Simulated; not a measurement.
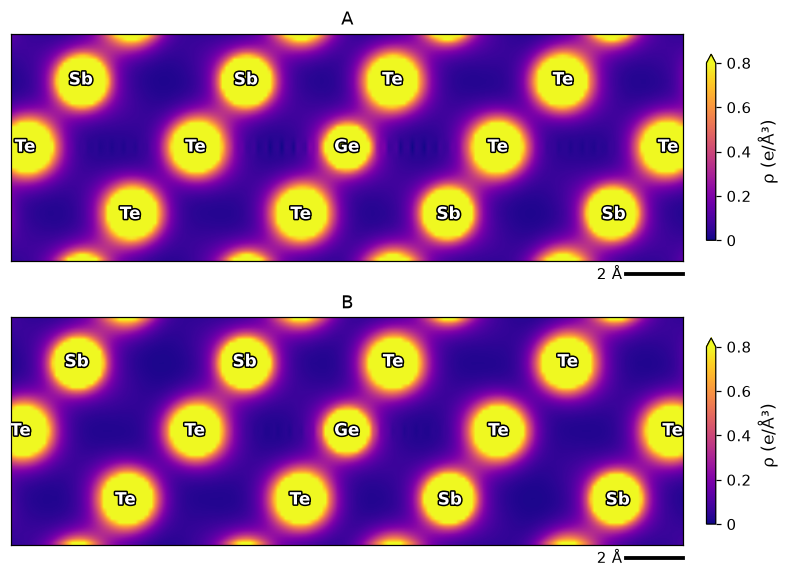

GeSb4Te7. The valence pseudo-density of two cells that differ in size and shape, on the (110) plane of each (indices in the axes of the calculation cell), at one length scale and on one colour scale: B has 28.7 Å³ an atom and A 26.9.

Space group P-3m1; a cell that goes back to a database of computed crystals (as listed there, or changed since), not necessarily the ambient phase.

The calculation used DFT PBEsol, scalar-relativistic, plane waves, PAW.

The density is the valence pseudo-density of a PAW calculation; it isn't the true density close to the nuclei.

The larger cell:

```xyz
12
Lattice="4.1769 0.0000 0.0000 -2.0884 3.6173 0.0000 0.0000 0.0000 22.7909" Properties=species:S:1:pos:R:3 pbc="T T T"
Ge    0.0000    0.0000   11.3954
Sb    2.0885    1.2058   20.8491
Sb    0.0000    2.4115    7.8102
Sb    0.0000    2.4115    1.9418
Sb    2.0885    1.2058   14.9807
Te    0.0000    2.4115   19.1234
Te    2.0885    1.2058    3.6675
Te    0.0000    0.0000   16.7021
Te    2.0885    1.2058    9.7680
Te    0.0000    2.4115   13.0229
Te    0.0000    0.0000    0.0000
Te    0.0000    0.0000    6.0888
```

The smaller cell: a = 4.070 Å, b = 4.070 Å, c = 22.467 Å, α = 90.00°, β = 90.00°, γ = 120.00°.

What does the compression do to the bonding and the properties?

From the larger cell to the smaller, one Sb–Te contact goes from 2.96 to 2.92 Å; Ge–Te goes from 2.91 to 2.84 Å, and the density at its midpoint from 0.29 to 0.32 e/Å³; the pressure goes from 3.1 to 8 GPa.

Run times: of two timed runs behind this (PBEsol fixed-volume relaxation; inputs of 12 atoms), the shorter needed 2 min of wall time and the longer 2.8 min, on 2 threads of Intel Xeon 6975P-C (Granite Rapids). Launch command: `dft run input.yaml --threads 2 --pin off --max-ram 5120MiB --backend cpu --events-out ev --progress --plain --runs-dir out`. The hosts were shared, so the times are rough. The program was a development build.
